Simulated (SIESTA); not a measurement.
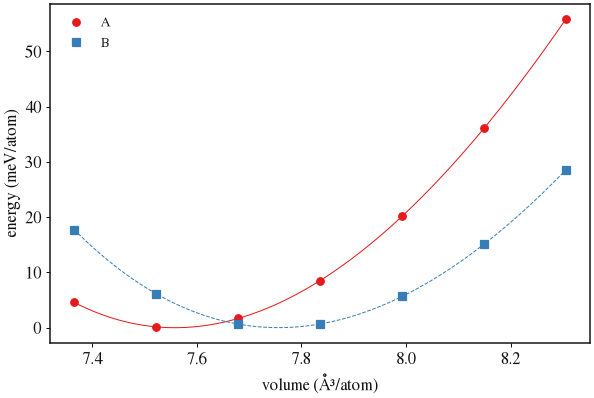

The figure compares two calculations of the energy against volume, each curve from its own zero. The first is for CO₂, space group I-42d (No. 122).

The cell holds 6 atoms.

Computed with SIESTA 5.4.2: DFT in numerical atomic orbitals with pseudopotentials, no spin polarisation; energies at scaled volumes of the given cell, shape and fractions fixed, counted from the fit's minimum, third-order Birch-Murnaghan fit. Level: LDA.

```
         setting                                                                     value
          k mesh                                                                     7×7×7
     occupations                                                               Fermi–Dirac
  smearing width                                                                   0.05 eV
      potentials  PseudoDojo 0.4 standard, converted to PSML, two zetas on semicore shells
program settings                                             basis DZP, mesh cutoff 800 Ry
```

In the second, the level changes from LDA to PBEsol. The second calculation uses k mesh 9×9×9.

Q: Which of A and B is the second calculation, and what did the change do?

A: B. The equilibrium volume rises from 7.56 to 7.76 Å³/atom (+2.6 %) and the bulk modulus falls from 285 to 264 GPa (−7.4 %).

For both, limits of the calculation: mulliken charges of long orbitals; the atomic fractions, and in a volume scan the shape, are frozen while scaling, which makes layered, chain and framework solids too stiff.

V0 and the bulk modulus come from third-order Birch–Murnaghan fits.

Wall time of the runs with 6 atoms in the input: PBEsol single point (7 runs), 66 to 85 s each; LDA single point (7 runs), 2.4 to 3.5 min each; PBEsol equation of state, 8.8 min; LDA equation of state, 20 min. They ran on one thread of Arm Neoverse V2 or Intel Xeon at 2.5 GHz (Skylake/Cascade Lake). Each time covers all that its run computed. The hosts were shared with other jobs.
